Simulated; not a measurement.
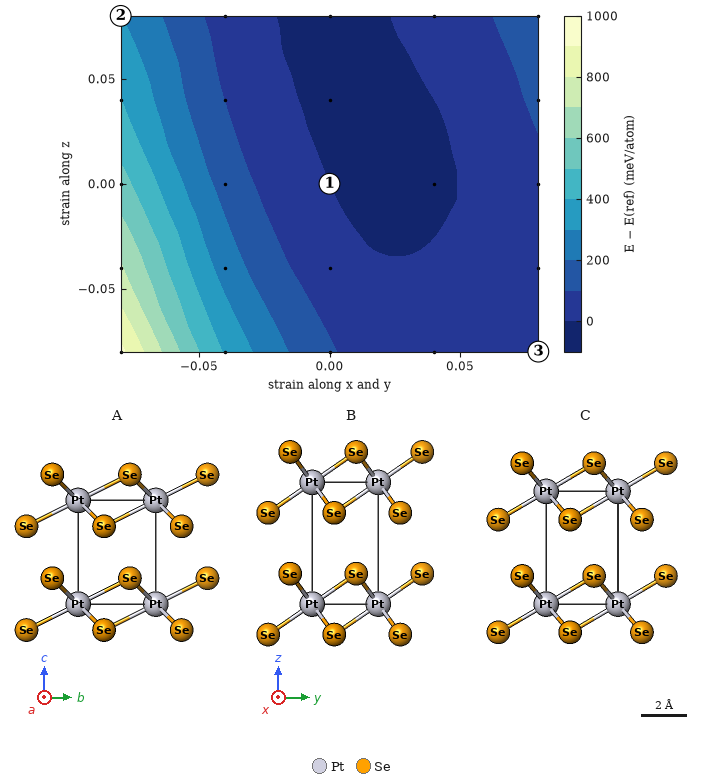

Energy scan for solid PtSe$_{2}$ (P-3m1), in which the cell is strained equally along x and y and separately along z, with the atoms kept at their fractional coordinates. x, y and z are the Cartesian axes of the input. The map is interpolated between the computed points (dots). The frames are shuffled; each belongs to one numbered point. The picture is a ball-and-stick view of the cell of the calculation, seen along the a axis.

Theory: DFT PBE, scalar-relativistic, plane waves, PAW. (plane-wave cutoff 420 eV; k-point mesh 12 × 12 × 10; occupations gaussian; smearing width 0.15 eV; no spin polarisation). Energies (free energies at the smearing named) are counted from the cell as listed in its source, which wasn't relaxed.

> Which frame belongs to which numbered point?

Point 1 is frame C, at (0.000, 0.000) and 0 meV/atom; 2 is frame B, at (−0.080, 0.080) and 301 meV/atom; 3 is frame A, at (0.080, −0.080) and 55 meV/atom. In pairs of (strain along x and y; strain along z): the lowest computed point lies at (0.000, 0.040) (−19 meV/atom), the highest at (−0.080, −0.080) (922 meV/atom). Not all of its neighbours on the grid were computed, so the minimum is only loosely bracketed. The valley is tilted: raising the in-plane strain is made harder by raising the strain along z. Over the ranges scanned the energy rises more along the first axis, the in-plane strain. The pressure runs from −12.5 GPa at (0.080, 0.080) to 71.9 GPa at (−0.080, −0.080).

Limits of the set-up: without a dispersion correction the spacing of layers or molecules that only dispersion holds together is unreliable.

Run times: 23 of the runs behind this (PBE single point; inputs of 3 atoms) needed 5.3 to 14 s of wall time each (median 12 s), on one thread of AMD EPYC 9R45 (Zen 5) or Intel Xeon Platinum 8259CL (Skylake/Cascade Lake). Launch command: `dft run input.yaml --threads 1 --pin off --max-ram 2560MiB --backend cpu --events-out ev --progress --plain --runs-dir out`. The hosts were shared, so the times are rough. The program was a development build.
